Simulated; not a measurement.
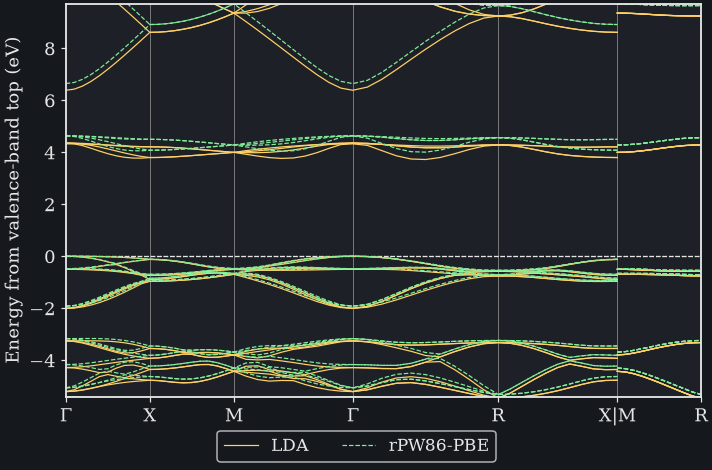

Band structures of MgO$_{2}$, space group Pa-3, 12 atoms in the cell (cubic a = 4.829 Å), by two methods on the same cell. Each is counted from its own valence-band top.

> How do the methods compare?

LDA gives a gap of 3.72 eV along the path and rPW86-PBE gives a gap of 4.00 eV along the path. Over the top 3 filled bands the two differ by 0.02 eV on average.

Settings. LDA: PseudoDojo standard (LDA files), no spin polarisation, no spin-orbit coupling, 6×6×6 k mesh, 1143 eV cutoff, Fermi-Dirac smearing of 0.05 eV. rPW86-PBE: built-in PAW, no spin polarisation, no spin-orbit coupling, 6×6×6 k mesh, 420 eV cutoff, Fermi-Dirac smearing of 0.05 eV.

The cell is at 8 GPa in rPW86-PBE and −6 GPa in LDA. LDA, GGA and most meta-GGA functionals understate gaps. The cell is a database's computed one. rPW86-PBE: the PAW data sets were made with another functional.

Wall time of the runs with 12 atoms in the input: rPW86-PBE band structure, 24 s on 2 threads of Arm Neoverse N1; LDA band structure, 70 s on 2 threads of Arm Neoverse V2. Each time covers all that its run computed. The hosts were shared, and the program was a development build.
